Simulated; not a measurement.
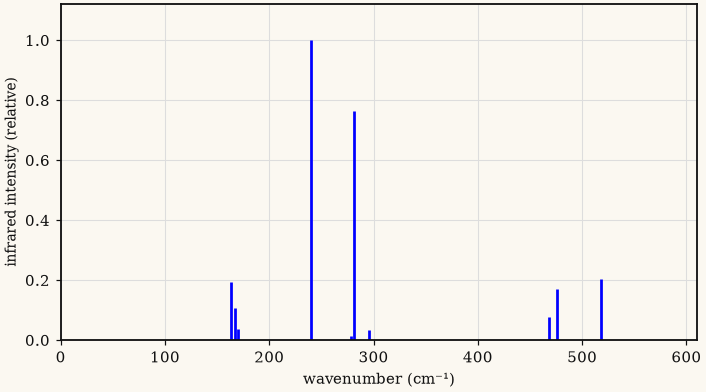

Method: perturbation theory at the zone centre of a relaxed insulator, optical modes (intensities summed over a level), dielectric tensors and Born charges, a negative frequency is imaginary, spin-unpolarised plane waves. Level: PBEsol.

periodic directions 3; potentials PAW; wave cutoff 420 eV; k mesh 6×6×6.

Structure:
```xyz
5
Lattice="3.9496 0.0000 0.0000 0.0000 2.8283 2.8393 0.0000 -2.8283 2.8393" Properties=species:S:1:pos:R:3 pbc="T T T"
Ba    0.0000    0.0000    0.0209
Ti    1.9748    0.0000    2.9332
O     1.9748    1.3890    4.1786
O     1.9748   -1.3890    4.1786
O     0.0000    0.0000    2.7710
```

Figure. Infrared spectrum of the zone-centre phonons for BaTiO₃, space group Amm2 (No. 38). The spectrum is scaled to its strongest line. These are zero-field (TO) frequencies; inactive modes don't show. Modes with imaginary frequency are left out of the spectrum.

One mode is imaginary, the softest at 75.3i cm⁻¹, so the structure is dynamically unstable. The strongest infrared line is at 240.1 cm⁻¹, followed by 281.6 (76 % of it), 518.2 (20 % of it) and 163.6 (19 % of it).

Cost: the PBEsol phonon run behind this took 2.2 min on 4 threads of Arm Neoverse V1, with a peak memory of 1.1 GiB. Command: `dft run input.yaml --threads 4 --pin off --max-ram 6451MiB --backend cpu --events-out ev --progress --plain --runs-dir out`. The host was shared with other jobs. The program was a development build.
